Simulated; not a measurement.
System: TiAl₂, space group Cmmm (No. 65).

Structure:
```
CELL_PARAMETERS angstrom
1.95033 -6.02628 0.00000
1.95033 6.02628 0.00000
0.00000 0.00000 3.97242
ATOMIC_POSITIONS crystal
Ti 0.65622 0.34378 0.00000
Ti 0.34378 0.65622 0.00000
Al 0.00000 0.00000 0.00000
Al 0.82710 0.17290 0.50000
Al 0.17290 0.82710 0.50000
Al 0.50000 0.50000 0.50000
```

Input of one of the runs behind the figure:
```
crystal:
  lattice:
    - [1.9479584882, -6.0221700464, 0.0]
    - [1.9479584882, 6.0221700464, 0.0]
    - [0.0, 0.0, 3.9748645381]
  atoms:
    - { symbol: Ti, position: [0.6564554759, 0.3435445241, 0.0] }
    - { symbol: Ti, position: [0.3435445241, 0.6564554759, 0.0] }
    - { symbol: Al, position: [0.0, 0.0, 0.0] }
    - { symbol: Al, position: [0.8270265056, 0.1729734944, 0.5] }
    - { symbol: Al, position: [0.1729734944, 0.8270265056, 0.5] }
    - { symbol: Al, position: [0.5, 0.5, 0.5] }
basis:
  ecutwfc: 420
kpoints:
  mp_grid: { grid: [10, 10, 10] }
hamiltonian:
  xc: pbesol
scf:
  occupations: { method: gaussian, width: 0.1 }
output:
  forces: true
  stress: true
  eigenvalues: true
relax:
  adjacent_minimum: "off"
  f_tol: 0.005
  max_steps: 80
  cell: { stress_tol: 0.05 }
```

Launched with:
```bash
dft run input.yaml --threads 1 --pin off --max-ram 2560MiB --backend cpu --events-out ev --progress --plain --runs-dir out
```

Computed with an electronic-structure code: third-order Birch-Murnaghan fit to density functional energies at scaled volumes of the given relaxed cell, shape and atoms relaxed at each volume (as far as symmetry leaves them free); energies count from the fitted minimum; plane waves with PAW datasets, Γ-centred k mesh. Level: PBEsol, no spin polarisation.

```csv
setting,value
wave cutoff,420 eV
k mesh,10×10×10
occupations,Gaussian
smearing width,0.1 eV
```

Predict the energy above the minimum and pressure against volume. The volume takes the values 14.629, 15.096, 15.563, 16.030, 16.497 Å³/atom.

A third-order Birch–Murnaghan fit gives V0 = 15.56 Å³/atom, B0 = 115 GPa and B′ = 4.0. The energy above the minimum is 22.2 meV/atom at volume 14.629 Å³/atom and 18.2 meV/atom at 16.497 Å³/atom; the lowest computed point is at volume 15.563 Å³/atom (0.0 meV/atom), and no other minimum shows. The pressure falls from 8.03 GPa at volume 14.629 Å³/atom to −5.94 GPa at 16.497 Å³/atom, and changes sign near 15.56 Å³/atom. The solid is metallic at every point.

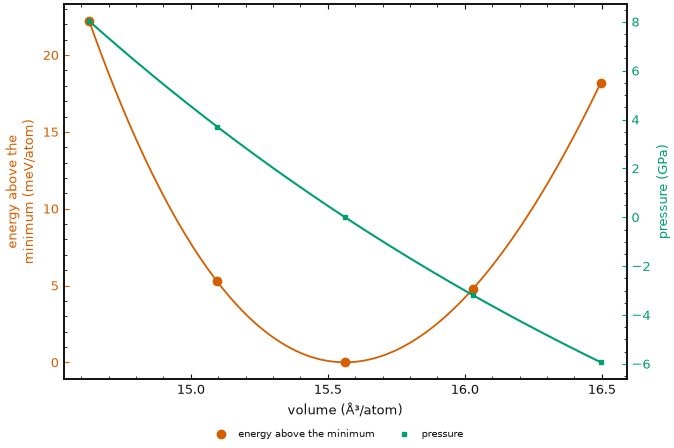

Wall time of the runs with 6 atoms in the input, where recorded: PBEsol fixed-volume relaxation (4 runs), 73 s to 1.7 min each on one thread of AMD EPYC 7R43 (Zen 3); PBEsol cell relaxation, 2.7 min on one thread of AMD EPYC (Zen 3). The times give a sense of scale, and aren't a controlled comparison. The hosts were shared, so the times are rough. The program was a development build.
